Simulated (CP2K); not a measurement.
## BiTe: 6 runs along one coordinate

System: BiTe (2 atoms in the cell).
Method: Kohn-Sham DFT of a periodic cell, LDA, GTH-PADE with UZH-TZVP basis, no spin polarisation (CP2K 2026.2).

The 6 runs differ only in the geometry, by an even scaling of the cell at fixed fractional positions. The structure derives from an entry of the Crystallography Open Database.

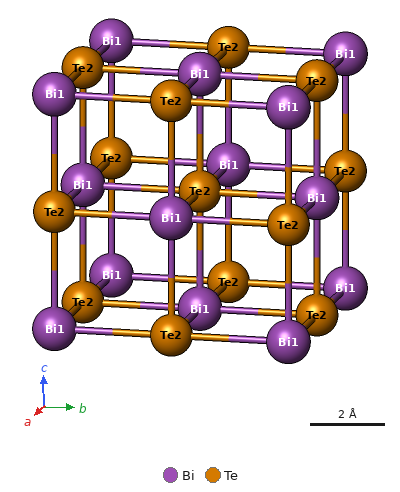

Figure 1. The structure of run 4 (ball-and-stick view of the cell 4 times as large as that of the calculation, set on its symmetry axes, seen slightly off an axis; atoms are numbered from 1 in the order of the input). An atom can appear more than once, as a periodic image.

**Input of run 4**
```
&GLOBAL
  PROJECT bite_eos
  RUN_TYPE ENERGY_FORCE
  PRINT_LEVEL LOW
&END GLOBAL
&FORCE_EVAL
  METHOD QS
  STRESS_TENSOR ANALYTICAL
  &DFT
    BASIS_SET_FILE_NAME BASIS_MOLOPT_UZH
    POTENTIAL_FILE_NAME GTH_POTENTIALS
    WFN_RESTART_FILE_NAME previous-RESTART.kp
    &MGRID
      CUTOFF 450
      REL_CUTOFF 60
      NGRIDS 4
    &END MGRID
    &QS
      METHOD GPW
      EPS_DEFAULT 1.0E-10
    &END QS
    &KPOINTS
      SCHEME MONKHORST-PACK 7 7 7
      GAMMA_CENTERED T
      SYMMETRY T
      SYMMETRY_BACKEND SPGLIB
    &END KPOINTS
    &SCF
      SCF_GUESS RESTART
      EPS_SCF 1.0E-6
      MAX_SCF 100
      ADDED_MOS 10
      CHOLESKY OFF
      EPS_EIGVAL 1.0E-7
      &DIAGONALIZATION ON
        ALGORITHM STANDARD
      &END DIAGONALIZATION
      &MIXING ON
        METHOD BROYDEN_MIXING
        ALPHA 0.4
        BETA 1.5
        NBUFFER 8
      &END MIXING
      &SMEAR ON
        METHOD FERMI_DIRAC
        ELECTRONIC_TEMPERATURE [K] 300.557
      &END SMEAR
    &END SCF
    &XC
      &XC_FUNCTIONAL
        &LDA_X
        &END LDA_X
        &LDA_C_PW
        &END LDA_C_PW
      &END XC_FUNCTIONAL
    &END XC
    &PRINT
      &KPOINTS ON
      &END KPOINTS
      &MULLIKEN ON
      &END MULLIKEN
      &MO ON
        ENERGIES T
        OCCUPATION_NUMBERS T
        &EACH
          QS_SCF 0
        &END EACH
        ADD_LAST NUMERIC
      &END MO
    &END PRINT
  &END DFT
  &SUBSYS
    &CELL
      A 4.6052796439 0.0000000000 0.0000000000
      B 2.3026398219 3.9882891632 0.0000000000
      C 2.3026398219 1.3294297211 3.7601950835
      PERIODIC XYZ
    &END CELL
    &COORD
      SCALED
      Bi  0.0000000000 0.0000000000 0.0000000000
      Te  0.5000000000 0.5000000000 0.5000000000
    &END COORD
    &KIND Bi
      BASIS_SET TZVP-MOLOPT-PBE-GTH-q5
      POTENTIAL GTH-PADE-q5
    &END KIND
    &KIND Te
      BASIS_SET TZVP-MOLOPT-PBE-GTH-q6
      POTENTIAL GTH-PADE-q6
    &END KIND
    &PRINT
      &ATOMIC_COORDINATES ON
      &END ATOMIC_COORDINATES
      &CELL ON
      &END CELL
    &END PRINT
  &END SUBSYS
  &PRINT
    &FORCES ON
    &END FORCES
    &STRESS_TENSOR ON
    &END STRESS_TENSOR
  &END PRINT
&END FORCE_EVAL
```

Command:
```bash
OMP_NUM_THREADS=1 cp2k.psmp -i bite_eos.inp -o bite_eos.out
```

Run 2 differs from it as follows:
```diff
-      A 4.6052796439 0.0000000000 0.0000000000
-      B 2.3026398219 3.9882891632 0.0000000000
-      C 2.3026398219 1.3294297211 3.7601950835
+      A 4.5131492288 0.0000000000 0.0000000000
+      B 2.2565746144 3.9085018832 0.0000000000
+      C 2.2565746144 1.3028339611 3.6849709146
```

**Results, with one run withheld**

| run | volume per atom (Å³) | free energy per atom, from the lowest run given (meV) | pressure (GPa) |
| --- | --- | --- | --- |
| 1 | 31.824 | 0.00 | 0.78 |
| 2 | 32.501 | ? | ? |
| 3 | 33.178 | 3.07 | −1.42 |
| 4 | 34.532 | 22.71 | −3.16 |
| 5 | 35.209 | 37.63 | −3.89 |
| 6 | 35.886 | 55.50 | −4.55 |

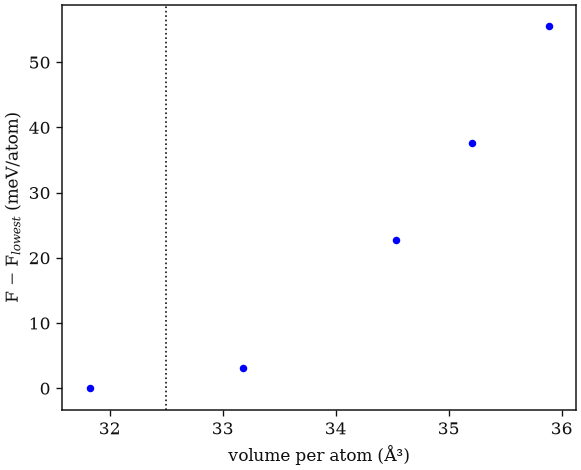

Figure 2. Free energy per atom of the runs given; the dotted line marks run 2.

Fit the runs given and predict run 2.

A cubic polynomial in V^(−2/3) (the Birch–Murnaghan form), fitted to the 5 runs given, misses them by at most 0.01 meV per atom. With x = V^(−2/3) − 0.09515 Å⁻², it reads F = 14.389 − 8757.1 x + 1.2301e+06 x² + 3.0952e+06 x³ (meV per atom). At run 2 it gives −0.78 meV per atom, and the run itself gives −0.79. The slope of the fit gives a pressure −dF/dV of −0.38 GPa there, and the run prints −0.39 GPa. The fit has its minimum at 32.268 Å³ per atom, where V d²F/dV² gives 54.3 GPa: the bulk modulus at this level, since symmetry fixes the shape and the positions.

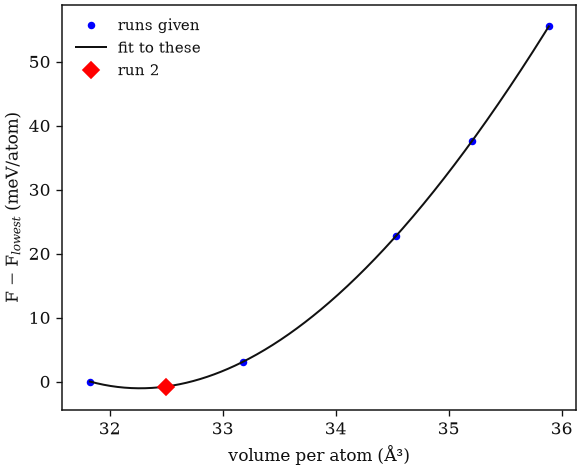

Figure 3. The fit and the withheld run.

**Some lines of the output (run 2)**
```
[...]
 CELL| Volume [angstrom^3]:                                            65.001606
 CELL_REF| Volume [angstrom^3]:                                        65.001606
                        Smear method:                                FERMI_DIRAC
  Step     Update method      Time    Convergence         Total energy    Change
  Fermi energy:                                                 0.18340045110420
  Total energy:                                               -13.85861190167244
  Total energy (extrapolated to T->0):                        -13.85847586344711
 MO| E(Fermi):            0.183400 a.u.          4.990580 eV
```

Notes: Spin–orbit coupling is left out, which matters for Bi.

Run times: 6 timed runs behind this (LDA single point; inputs of 2 atoms) took 15 to 22 s of wall time each (median 18 s), on one thread of Arm Neoverse V2. The hosts were shared with other jobs.
